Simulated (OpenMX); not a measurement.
**Energy of HfC along an even scaling of the cell**

System: HfC (Fm-3m, 2 atoms in the cell).
Method: Kohn-Sham DFT of a periodic cell, PBE, OpenMX 2013 PBE set, no spin polarisation (OpenMX 3.8.5).

The 7 runs differ only in the geometry, by an even scaling of the cell at fixed fractional positions. The structure derives from an entry of the Crystallography Open Database.

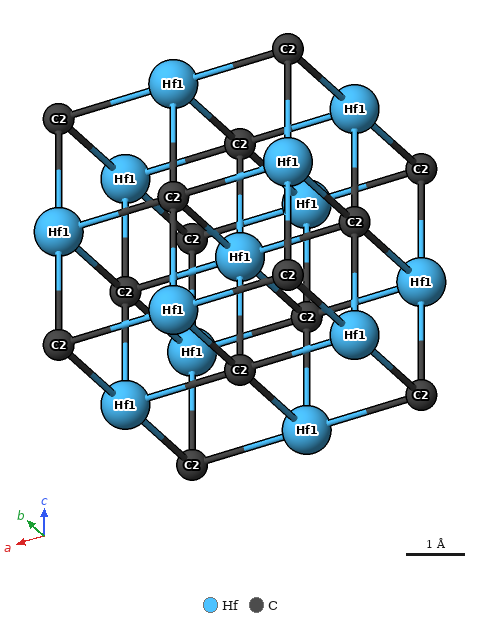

Figure 1. The structure of run 4 (ball-and-stick view of the cell 4 times as large as that of the calculation, set on its symmetry axes, seen at an oblique angle; atoms are numbered from 1 in the order of the input). An atom can appear more than once, as a periodic image.

## Input of run 4
```
System.CurrrentDirectory             ./
System.Name                          HfC
DATA.PATH                            ./DFT_DATA13
level.of.stdout                      1
level.of.fileout                     0
Species.Number                       2
<Definition.of.Atomic.Species
  Hf  Hf7.0-s3p2d2f1         Hf_PBE13
  C   C6.0-s2p2d1            C_PBE13
Definition.of.Atomic.Species>

Atoms.Number                         2
Atoms.SpeciesAndCoordinates.Unit     FRAC
<Atoms.SpeciesAndCoordinates
    1  Hf    0.5000000000    0.5000000000    0.5000000000   6.000  6.000
    2  C     0.0000000000    0.0000000000    0.0000000000   2.000  2.000
Atoms.SpeciesAndCoordinates>

Atoms.UnitVectors.Unit               Ang
<Atoms.UnitVectors
     0.0000000000    2.3250000000    2.3250000000
     2.3250000000    0.0000000000    2.3250000000
     2.3250000000    2.3250000000    0.0000000000
Atoms.UnitVectors>

scf.XcType                           GGA-PBE
scf.SpinPolarization                 off
scf.ElectronicTemperature            580.226
scf.energycutoff                     400.0
scf.maxIter                          100
scf.EigenvalueSolver                 band
scf.Kgrid                            11 11 11
scf.Mixing.Type                      rmm-diisk
scf.Init.Mixing.Weight               0.05
scf.Min.Mixing.Weight                0.001
scf.Max.Mixing.Weight                0.3
scf.Mixing.History                   25
scf.Mixing.StartPulay                8
scf.criterion                        1.0e-8
MD.Type                              nomd
```

Command:
```bash
openmx HfC.dat -nt 1 > HfC.std
```

Run 2 has the same physical settings and fractional positions; its lattice vectors (Å) are:
```
   0.000000    2.293577    2.293577
   2.293577    0.000000    2.293577
   2.293577    2.293577    0.000000
```

## Results, with one run withheld

```tsv
run	volume per atom (Å³)	free energy per atom, from the lowest run given (meV)
1	11.814	35.45
2	12.065	?
3	12.317	3.23
4	12.568	0.00
5	12.819	4.20
6	13.071	15.29
7	13.322	32.71
```

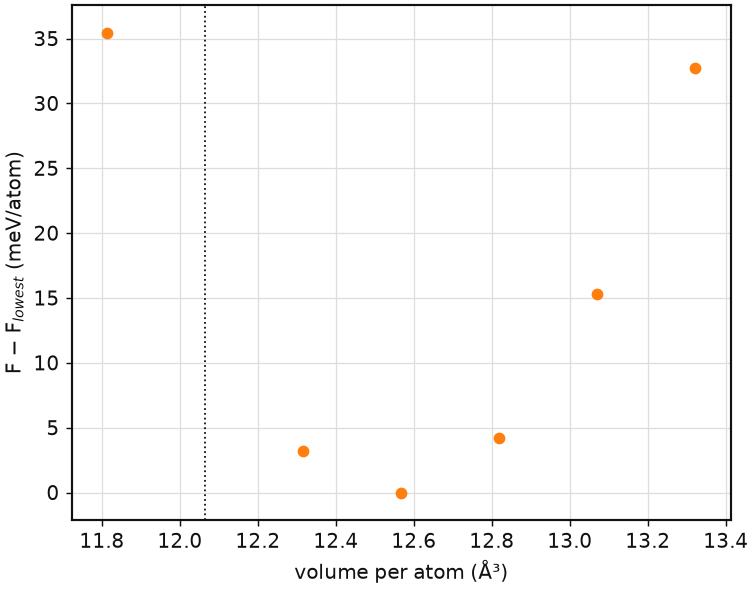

Figure 2. Free energy per atom of the runs given; the dotted line marks run 2.

Estimate the energy of run 2 from the others.

A cubic polynomial in V^(−2/3) (the Birch–Murnaghan form), fitted to the 6 runs given, misses them by at most 0.04 meV per atom. With x = V^(−2/3) − 0.18433 Å⁻², it reads F = 0.39467 − 1059.2 x + 6.2194e+05 x² − 7.1917e+05 x³ (meV per atom). At run 2 it gives 14.85 meV per atom, and the run itself gives 14.61. The fit has its minimum at 12.549 Å³ per atom, where V d²F/dV² gives 241 GPa: the bulk modulus at this level, since symmetry fixes the shape and the positions.

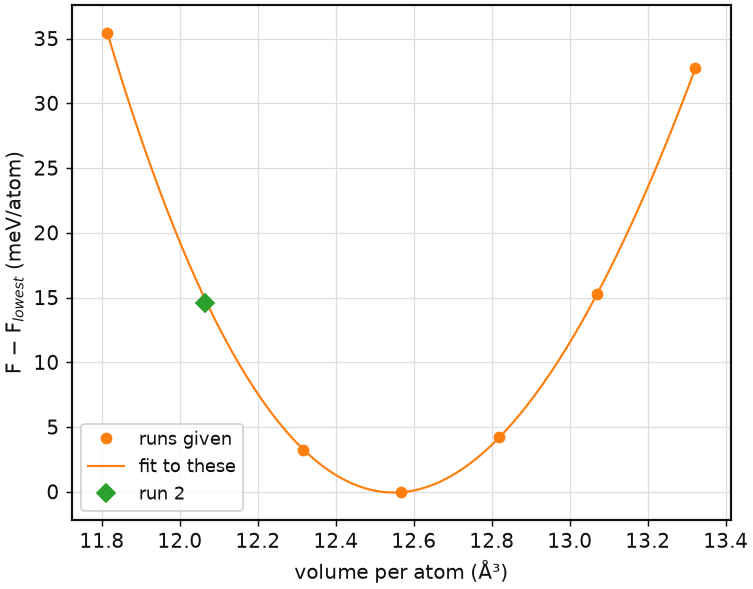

Figure 3. The fit and the withheld run.

## Some lines of the output (run 2)
```
[...]
  Cell_Volume =    162.842067495957 (Bohr^3)
        Total energy (Hartree) at MD = 1
   kloop=0
   kloop=1
   kloop=665
```

Notes: Spin–orbit coupling is left out, which matters for Hf. With a small basis of atomic orbitals these values can differ much from converged plane-wave results.

Time and hardware: 7 timed runs behind this (PBE single point; inputs of 2 atoms) took 2.4 to 3.6 min of wall time each (median 2.6 min), on one thread of AMD EPYC 7R43 (Zen 3). The hosts were shared, so the times are rough.
